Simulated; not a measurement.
System: Li₃In₂, space group R-3m (No. 166).

The cell holds 5 atoms.

How it was computed, with an electronic-structure code: volume and cell lengths of one structure relaxed by several density functionals; plane waves with PAW datasets, Γ-centred k mesh. All runs: no spin polarisation.

- occupations: Gaussian
- smearing width: 0.1 eV

The space group named is that of the starting cell.

What does the calculation give for the volume by functional? The cases: PBE; PBEsol; PBE+D3(BJ).

PBE+D3(BJ) gives 17.89 Å³/atom, PBEsol 18.42 Å³/atom and PBE 19.25 Å³/atom.

```csv
functional,volume (Å³/atom)
PBE,19.25
PBEsol,18.42
PBE+D3(BJ),17.89
```

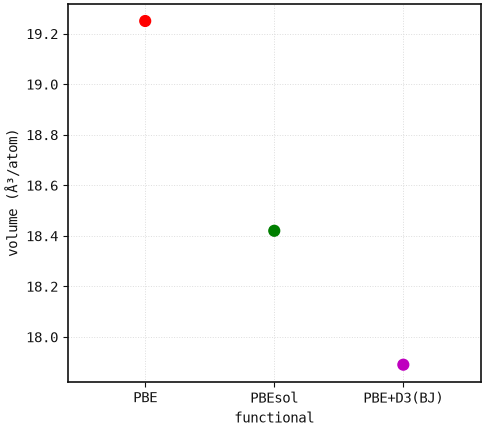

Time and hardware: 3 of the runs behind this took 91 s to 2.1 min of wall time each, on one thread of Intel Xeon Platinum 8175M (Skylake/Cascade Lake). Shared hosts; development build.
